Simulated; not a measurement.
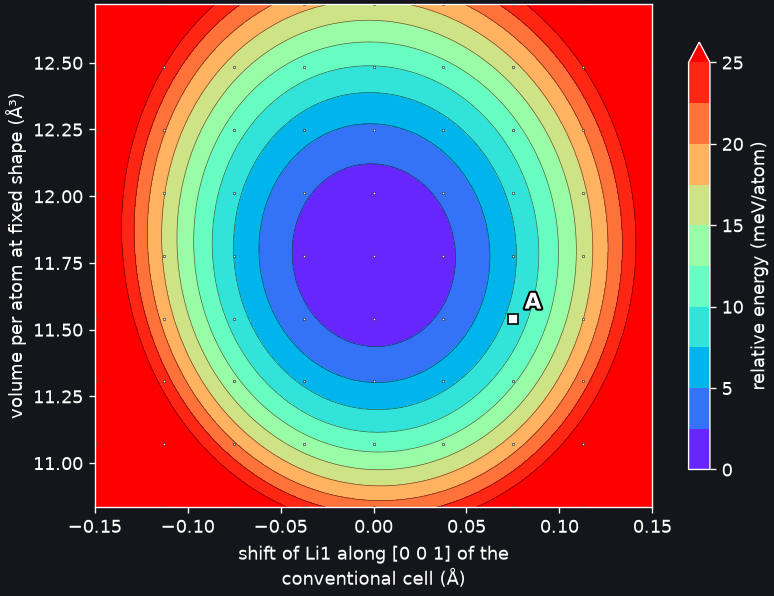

LiC (Immm, No. 71; 4 atoms in the cell). The energy is mapped over a free internal coordinate and the cell. Coordinates scanned: (1) shift of Li1 along [0 0 1] of the conventional cell, Cartesian (0 0 1), its symmetry partners moved as symmetry demands (measured in the relaxed cell); (2) volume per atom at fixed shape. Nothing is relaxed (all other coordinates fixed). Grid: 9 × 9 points. Points are written as (first, second). All energies are given in meV/atom relative to the lowest grid point. Method: DFT PBE, scalar-relativistic, plane waves, PAW. Settings: cutoff 520 eV, k-mesh 8×8×8, gaussian smearing 0.05 eV, no spin polarisation.

The picture shows filled contours, dots at the grid points, one colour for all values above the top of the scale, the point A. Between grid points the surface is interpolated.

Which way does the force act at A, and how strong is it?

A, at (0.075 Å, 11.541 Å³), is not a stationary point. The computed force is 192 meV/atom for each Å towards smaller values of the first coordinate and 10 meV/atom for each Å³ towards larger values of volume per atom at fixed shape.

Run time: the run behind this (4 atoms in its input) took 5.4 min of wall time on one thread of Arm Neoverse V1. The command was `dft run input.yaml --threads 1 --pin off --max-ram 2048MiB --backend cpu --events-out ev --progress --plain --runs-dir out`. The host was shared with other jobs. The program was a development build.
